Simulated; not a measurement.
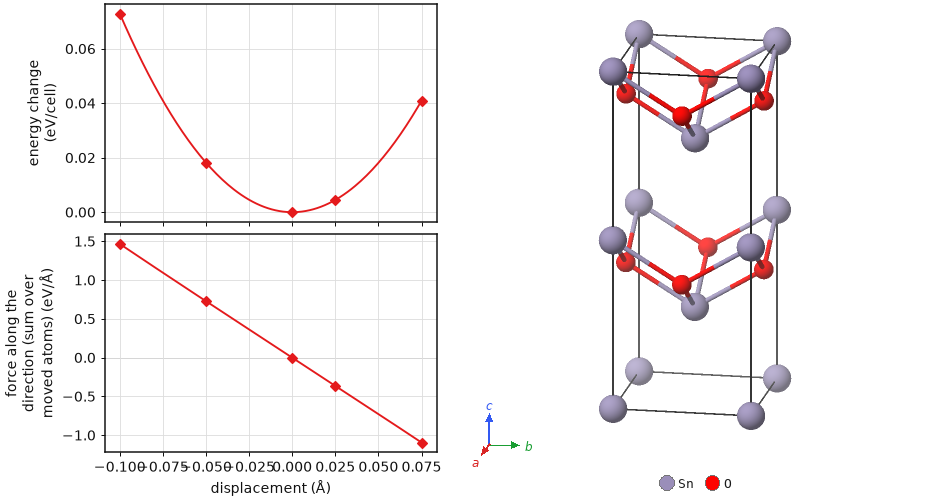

The figure shows the energy change and force along the direction (sum over moved atoms) against displacement for SnO, space group Cmce (No. 64). The cell is drawn beside the plot.

The given structure:
```yaml
crystal:
  lattice:
    - [2.69046, -2.69048, 0.00000]
    - [2.69046, 2.69048, 0.00000]
    - [0.00000, 0.00000, 9.49482]
  atoms:
    - { symbol: Sn, position: [0.99919, 0.00081, 0.99986] }
    - { symbol: Sn, position: [0.00081, 0.99919, 0.49986] }
    - { symbol: Sn, position: [0.50081, 0.49919, 0.25714] }
    - { symbol: Sn, position: [0.49919, 0.50081, 0.75714] }
    - { symbol: O, position: [0.00078, 0.49922, 0.37850] }
    - { symbol: O, position: [0.99922, 0.50078, 0.87850] }
    - { symbol: O, position: [0.50078, 0.99922, 0.37850] }
    - { symbol: O, position: [0.49922, 0.00078, 0.87850] }
```

Computed with an electronic-structure code: all atoms of one element of a crystal moved along a line, all else fixed, by plane-wave density functional theory with PAW datasets, free energies less that of the undisturbed cell; scalar-relativistic. Level: PBEsol, no spin polarisation.

- wave cutoff: 420 eV
- k mesh: 10×10×4
- occupations: Gaussian
- smearing width: 0.15 eV
- k shift: (0, 0, 0) (mesh steps)
- start: relaxed
- moved element: O
- direction: (0, 1, 0) (Cartesian unit vector)

Question: Is the starting structure at a minimum along this coordinate?

Answer: Yes: the energy rises on both sides of the starting structure, which is therefore a minimum along this path.

Question: What does the force along the direction (sum over moved atoms) do across the range?

Answer: It falls from 1.47 eV/Å at displacement −0.100 Å to −1.09 eV/Å at 0.075 Å, and changes sign near 0.000 Å.

Time and hardware: 5 of the runs behind this (PBEsol single point; inputs of 8 atoms) took 45 to 59 s of wall time each (median 56 s), on 2 threads of AMD EPYC (Zen 3) or Intel Xeon at 2.5 GHz (Skylake/Cascade Lake). Launch command: `dft run input.yaml --threads 2 --pin off --max-ram 5120MiB --backend cpu --events-out ev --progress --plain --runs-dir out`. The hosts were shared, so the times are rough. The program was a development build.
